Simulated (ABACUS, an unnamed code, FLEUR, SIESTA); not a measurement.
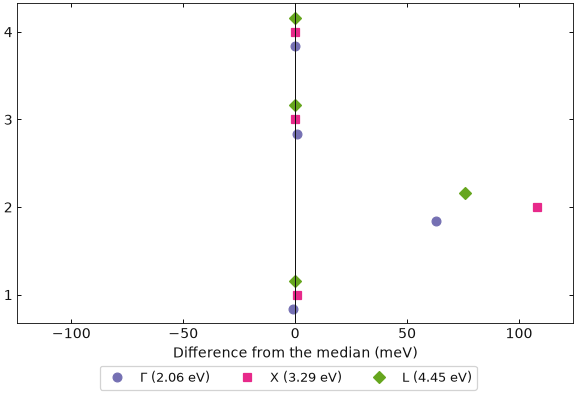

Lowest conduction level at each named k point, counted from the valence-band top at X, for antifluorite-type K$_{2}$Se, space group Fm-3m, 3 atoms in the primitive cell; cubic a = 7.676 Å. Four programs ran PBEsol (no spin polarisation, no spin-orbit coupling) on the same cell and 6×6×6 k mesh. The plot shows each result less the median of the plane-wave and all-electron runs, which the legend gives.

Q: The programs are ABACUS, the unnamed code, FLEUR and SIESTA. Which number lies farthest out, and which program is it likely to be?

A: Number 2, off by +108 meV at X; it is SIESTA (local basis). The numbers: 1 ABACUS; 2 SIESTA; 3 FLEUR; 4 the unnamed code.

The plane-wave and all-electron programs (unnamed code, ABACUS and FLEUR) agree within 3 meV at these points. SIESTA departs by up to +108 meV (at X).

| program | kind | valence electrons | Γ (eV) | X (eV) | L (eV) |
| --- | --- | --- | --- | --- | --- |
| ABACUS | plane waves | 34 | 2.058 | 3.289 | 4.445 |
| SIESTA | local basis | 34 | 2.122 | 3.396 | 4.521 |
| FLEUR | all-electron | – | 2.060 | 3.288 | 4.445 |
| unnamed code | plane waves | 34 | 2.059 | 3.288 | 4.445 |

Settings. PseudoDojo NC SR 0.4.1 PBEsol standard, 1184 eV cutoff, Fermi-Dirac smearing of 0.05 eV (ABACUS). PseudoDojo 0.4 standard (PBEsol files), Fermi-Dirac smearing of 0.05 eV (SIESTA 5.4.2). all-electron, Fermi-Dirac smearing of 0.05 eV (FLEUR MaX-R8.1 (later development tree)). Unnamed-code PAW, 420 eV cutoff, Fermi-Dirac smearing of 0.05 eV (unnamed code).

Spin-orbit coupling is left out, which matters for Se. LDA, GGA and most meta-GGA functionals understate gaps. The unnamed code: the PAW data sets were made with another functional. SIESTA: the basis of atomic orbitals isn't converged, which shifts gaps and empty levels.

Wall-clock times with 3 atoms in the input: PBEsol single point in the unnamed code, 1.9 s on one thread. The hosts were shared, and the unnamed code was a development build.
